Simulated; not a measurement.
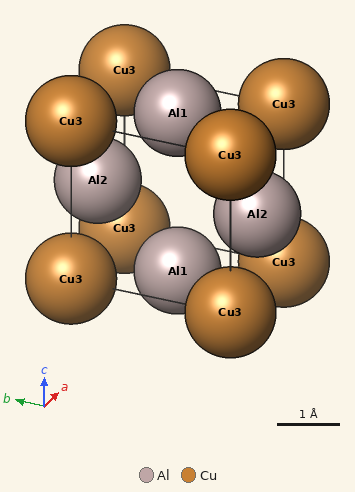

**Figure 1.** The input geometry of the first run (spheres-only view of the cell of the calculation, set on other vectors, seen at an oblique angle; atoms are numbered from 1 in the order of the input).

# Mending a single-point calculation on Al2Cu

System: Al2Cu (Pmm2, 3 atoms in the cell).
Method of the first run: DFT, PBE, plane waves, PAW, PAW set soft_1, no spin polarisation.

The structure derives from a Materials Project entry. Some settings of this run were made unusual or wrong on purpose. Text and figures count atoms from 1; the logs count them from 0 in places.

## Input file, the first run
```yaml
crystal:
  lattice:
    - [2.84644581, 0.0, 0.0]
    - [0.0, 2.84644581, 0.0]
    - [0.0, 0.0, 2.01931338]
  atoms:
    - { symbol: Al, position: [0.5, 0.0058614588, 0.5] }
    - { symbol: Al, position: [0.0, 0.4741577779, 0.5] }
    - { symbol: Cu, position: [0.0, 0.0084838028, 0.0] }
basis:
  ecutwfc: 520.0
kpoints:
  mp_grid: { grid: [10, 10, 14] }
hamiltonian:
  xc: pbe
  pseudopotentials: { kind: paw, paw: { folder: soft_1 } }
scf:
  occupations: { method: gaussian, width: 0.15 }
  max_iter: 100
output:
  forces: true
  eigenvalues: true
  stress: true
```

Command:
```bash
dft run input.yaml --threads 2 --pin off --max-ram 4096MiB --backend cpu --events-out ev --progress --plain --runs-dir out
```

Hardware: 2 threads of Arm Neoverse N1, 98 GiB of memory available, shared host.

## Output, shortened to warnings, some set-up lines, iterations and results (the first run)
```
Basis set: ecut = 520 eV, 479 PW (Γ), exchange–correlation on 48×48×32 points (8 copies of the dense FFT grid, shifted against one another)
Symmetry: 4 space group operations
k-points: 288 of 1400 (time reversal used)
Initial density: superposition of atomic densities (chi_scale 0.1, normalization cell, long waves kept (reshape's long-wave potential 0.00 eV rms))
[...]
SCF iter   1: F=—  HF=-7665.014383 eV  |F-HF|=—  |Δ(HF+E_count)|=         —  Δρ=3.61e-1  dr2=1.28e1  ethr=3.10e-3  ⟨swp⟩=6.8  Hψ=31345  notcnv=0
SCF iter   2: F=—  HF=-7661.476912 eV  |F-HF|=—  |Δ(HF+E_count)|=    3.54e0  Δρ=1.14e-1  dr2=5.74e-1  ethr=3.10e-3  ⟨swp⟩=4.3  Hψ=15304  notcnv=0  defer=89
SCF iter   3: F=—  HF=-7660.675592 eV  |F-HF|=—  |Δ(HF+E_count)|=   8.01e-1  Δρ=8.95e-2  dr2=8.46e-1  ethr=2.30e-3  ⟨swp⟩=3.7  Hψ=14051  notcnv=0  defer=110
SCF iter   4: F=—  HF=-7660.477512 eV  |F-HF|=—  |Δ(HF+E_count)|=   1.98e-1  Δρ=3.33e-2  dr2=3.85e-2  ethr=2.30e-3  ⟨swp⟩=2.8  Hψ=10171  notcnv=0  defer=93
SCF iter   5: F=—  HF=-7660.650121 eV  |F-HF|=—  |Δ(HF+E_count)|=   1.73e-1  Δρ=9.74e-3  dr2=1.89e-2  ethr=1.54e-4  ⟨swp⟩=3.2  Hψ=11516  notcnv=0  defer=93
SCF iter   6: F=—  HF=-7660.640405 eV  |F-HF|=—  |Δ(HF+E_count)|=   9.72e-3  Δρ=2.67e-3  dr2=3.83e-4  ethr=7.57e-5  ⟨swp⟩=2.1  Hψ=7798  notcnv=0  defer=93
SCF iter   7: F=—  HF=-7660.642291 eV  |F-HF|=—  |Δ(HF+E_count)|=   1.89e-3  Δρ=1.20e-3  dr2=9.41e-5  ethr=1.53e-6  ⟨swp⟩=3.6  Hψ=9327  notcnv=0  defer=93
SCF iter   8: F=—  HF=-7660.642348 eV  |F-HF|=—  |Δ(HF+E_count)|=   5.69e-5  Δρ=2.03e-4  dr2=3.25e-6  ethr=3.76e-7  ⟨swp⟩=2.2  Hψ=7186  notcnv=0  defer=93
SCF iter   9: F=-7660.642346 eV  HF=-7660.642346 eV  |F-HF|=5.46e-8  |Δ(HF+E_count)|=   1.84e-6  Δρ=2.95e-5  dr2=6.26e-8  ethr=4.00e-10  ⟨swp⟩=10.9  Hψ=38724  notcnv=0
SCF 1 converged in 9 iterations: F = -7660.642346 eV  dr2 = 6.26e-8
SCF converged after 9 iterations
Free energy (F): -7660.642346 eV
Harris-Foulkes:  -7660.642346 eV  (|F-HF|=5.46e-8)
Internal energy: -7660.635610 eV  (E = F + TS)
E sigma→0 (E₀):  -7660.638978 eV
Entropy (-TS):   -0.006736 eV (-2.245 meV/atom)
Fermi energy:    32.081899 eV
--- Per-component energies (eV) ---
  E_band       = -92.444332
  E_kinetic    = 400.285573
  E_local      = -5074.466117  (includes V_loc(G=0)·N_el)
  E_nonlocal   = 968.256964
  E_hartree    = 2299.622743
  E_xc         = -174.142592
  E_vxc        = -185.025277  (∫ρ·V_xc dr)
  E_paw        = -2787.688659  (= ΣΔE_a)
  E_vpaw       = -800.718474  (= ΣTr[D̂ρ^β])
  E_aug_tail   = 0.000363  (compensation charges beyond the density's cutoff)
  E_ewald      = -3292.503887
  E_smearing   = -0.006736  (= −TS)
  E_closure    = 0.000000  (closes the sum)
  Σ components = -7660.642346   (vs F -7660.642346, Δ=0.00e0)
--- Forces (eV/Å), atoms counted from 1 ---
  atom   1  Al     0.00000000    -3.72217091     0.00000000
  atom   2  Al     0.00000000    14.56171053    -0.00000000
  atom   3  Cu    -0.00000000   -10.83959475    -0.00000000
  max |Σ_I F_I| component: 5.51e-5 eV/Å
--- Stress (GPa, compression-positive) ---
      944.288095      -0.000000      -0.000000
       -0.000000     937.838806       0.000000
       -0.000000       0.000000    1014.440293
  P = ⅓ Tr σ = 965.5224 GPa (9655.224 kbar)
```

Question: Diagnose this run and give a change of the input that cures it.

Answer: The input was spoiled on purpose: a lattice far too small (`crystal.lattice`). The atoms are squeezed together and the pressure is enormous. The run converged all the same; its numbers are those of the faulty input and shouldn't be used.

A run of the same system that converges differs from this input as follows (lines with − go, lines with + come):
```diff
-    - [2.84644581, 0.0, 0.0]
-    - [0.0, 2.84644581, 0.0]
-    - [0.0, 0.0, 2.01931338]
+    - [4.1759740897, 0.0, 0.0]
+    - [0.0, 4.1759740897, 0.0]
+    - [0.0, 0.0, 2.8847334069]
-  max_iter: 100
```

## Output, shortened to warnings, some set-up lines, iterations and results (the second run)
```
Basis set: ecut = 520 eV, 1371 PW (Γ), exchange–correlation on 64×64×48 points (8 copies of the dense FFT grid, shifted against one another)
Symmetry: 4 space group operations
k-points: 288 of 1400 (time reversal used)
Initial density: superposition of atomic densities (chi_scale 0.1, normalization cell, long waves kept (reshape's long-wave potential 0.00 eV rms))
[...]
SCF iter   1: F=—  HF=-7703.279068 eV  |F-HF|=—  |Δ(HF+E_count)|=         —  Δρ=2.92e-1  dr2=3.06e1  ethr=3.10e-3  ⟨swp⟩=5.1  Hψ=23341  notcnv=0
SCF iter   2: F=—  HF=-7700.815126 eV  |F-HF|=—  |Δ(HF+E_count)|=    2.46e0  Δρ=1.00e-1  dr2=4.33e0  ethr=3.10e-3  ⟨swp⟩=2.1  Hψ=12072  notcnv=0  defer=39
SCF iter   3: F=—  HF=-7700.325017 eV  |F-HF|=—  |Δ(HF+E_count)|=   4.90e-1  Δρ=4.58e-2  dr2=1.03e0  ethr=3.10e-3  ⟨swp⟩=2.0  Hψ=8337  notcnv=0  defer=63
SCF iter   4: F=—  HF=-7700.209463 eV  |F-HF|=—  |Δ(HF+E_count)|=   1.16e-1  Δρ=1.18e-2  dr2=1.05e-1  ethr=3.10e-3  ⟨swp⟩=2.3  Hψ=6537  notcnv=0  defer=63
SCF iter   5: F=—  HF=-7700.198041 eV  |F-HF|=—  |Δ(HF+E_count)|=   1.14e-2  Δρ=1.25e-3  dr2=5.82e-4  ethr=4.20e-4  ⟨swp⟩=2.5  Hψ=9460  notcnv=0  defer=63
SCF iter   6: F=—  HF=-7700.198538 eV  |F-HF|=—  |Δ(HF+E_count)|=   4.98e-4  Δρ=3.71e-4  dr2=1.62e-4  ethr=2.33e-6  ⟨swp⟩=2.0  Hψ=8444  notcnv=0  defer=63
SCF iter   7: F=—  HF=-7700.198502 eV  |F-HF|=—  |Δ(HF+E_count)|=   3.63e-5  Δρ=9.88e-5  dr2=1.15e-5  ethr=6.48e-7  ⟨swp⟩=2.1  Hψ=7196  notcnv=0  defer=63
SCF iter   8: F=—  HF=-7700.198492 eV  |F-HF|=—  |Δ(HF+E_count)|=   9.40e-6  Δρ=4.47e-5  dr2=1.22e-6  ethr=4.60e-8  ⟨swp⟩=2.2  Hψ=7259  notcnv=0  defer=63
SCF iter   9: F=-7700.198493 eV  HF=-7700.198493 eV  |F-HF|=9.66e-9  |Δ(HF+E_count)|=   1.65e-7  Δρ=8.23e-6  dr2=6.09e-8  ethr=4.00e-10  ⟨swp⟩=4.2  Hψ=21441  notcnv=0
SCF 1 converged in 9 iterations: F = -7700.198493 eV  dr2 = 6.09e-8
SCF converged after 9 iterations
Free energy (F): -7700.198493 eV
Harris-Foulkes:  -7700.198493 eV  (|F-HF|=9.66e-9)
Internal energy: -7700.187552 eV  (E = F + TS)
E sigma→0 (E₀):  -7700.193022 eV
Entropy (-TS):   -0.010941 eV (-3.647 meV/atom)
Fermi energy:    8.838265 eV
--- Per-component energies (eV) ---
  E_band       = -507.869743
  E_kinetic    = 306.297140
  E_local      = -6702.381881  (includes V_loc(G=0)·N_el)
  E_nonlocal   = 904.659865
  E_hartree    = 2936.950514
  E_xc         = -144.207308
  E_vxc        = -147.248622  (∫ρ·V_xc dr)
  E_paw        = -2750.717121  (= ΣΔE_a)
  E_vpaw       = -743.095587  (= ΣTr[D̂ρ^β])
  E_aug_tail   = 0.000362  (compensation charges beyond the density's cutoff)
  E_ewald      = -2250.789123
  E_smearing   = -0.010941  (= −TS)
  E_closure    = -0.000000  (closes the sum)
  Σ components = -7700.198493   (vs F -7700.198493, Δ=0.00e0)
--- Forces (eV/Å), atoms counted from 1 ---
  atom   1  Al     0.00000000    -0.24322003     0.00000000
  atom   2  Al     0.00000000     1.12786814     0.00000000
  atom   3  Cu     0.00000000    -0.88464178     0.00000000
  max |Σ_I F_I| component: 6.33e-6 eV/Å
--- Stress (GPa, compression-positive) ---
       -2.066267       0.000000       0.000000
        0.000000      -1.101653       0.000000
        0.000000       0.000000      -0.715115
  P = ⅓ Tr σ = -1.2943 GPa (-12.943 kbar)
```

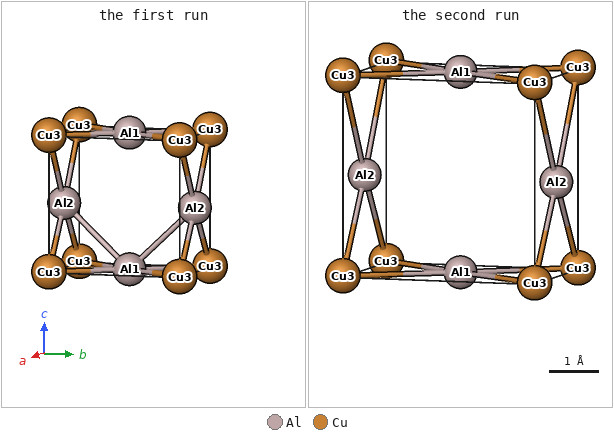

**Figure 2.** The two input geometries at one scale (ball-and-stick view of the cell of the calculation, set on other vectors, seen slightly off an axis). No atom moves by more than 0.005 Å relative to the cell. The volume changes by +207.5 %, with a 2.019 → 2.885 Å (+42.9 %), b = c 2.846 → 4.176 Å (+46.7 %). Among the contacts that change: Al1–Al2 1.950 → 2.861 Å, Al2–Cu3 1.826 → 2.657 Å, Al1–Cu3 1.745 → 2.538 Å.

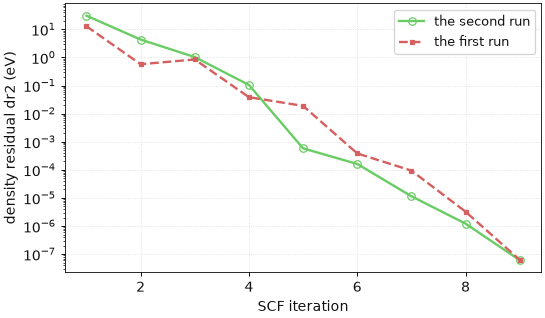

**Figure 3.** Convergence of the two runs: density residual dr2 against the SCF iteration. The second run takes 9 iterations in all, and the first run takes 9.

## The two runs side by side

```tsv
quantity	the first run	the second run
outcome	converged	converged
free energy per atom (eV)	−2553.5474	−2566.7328
energy per atom, smearing taken to zero (eV)	−2553.5463	−2566.7310
gap on the mesh (eV)	0.00	0.00
pressure (GPa)	965.52	−1.29
volume per atom (Å³)	5.45	16.77
largest force (eV/Å)	14.562	1.128
SCF iterations	9	9
irreducible k-points	288	288
plane waves at Γ	479	1371
wall time (shared host)	15 s	31 s
```

With the same functional and potentials, the second run lies 13185.4 meV per atom lower. The pressure goes from 965.52 to −1.29 GPa. The largest force goes from 14.562 to 1.128 eV/Å. The volume per atom goes from 5.45 to 16.77 Å³. The number of SCF iterations is the same. The plane waves at Γ go from 479 to 1371. On the same kind of shared host the second run took about 2.1 times as long.
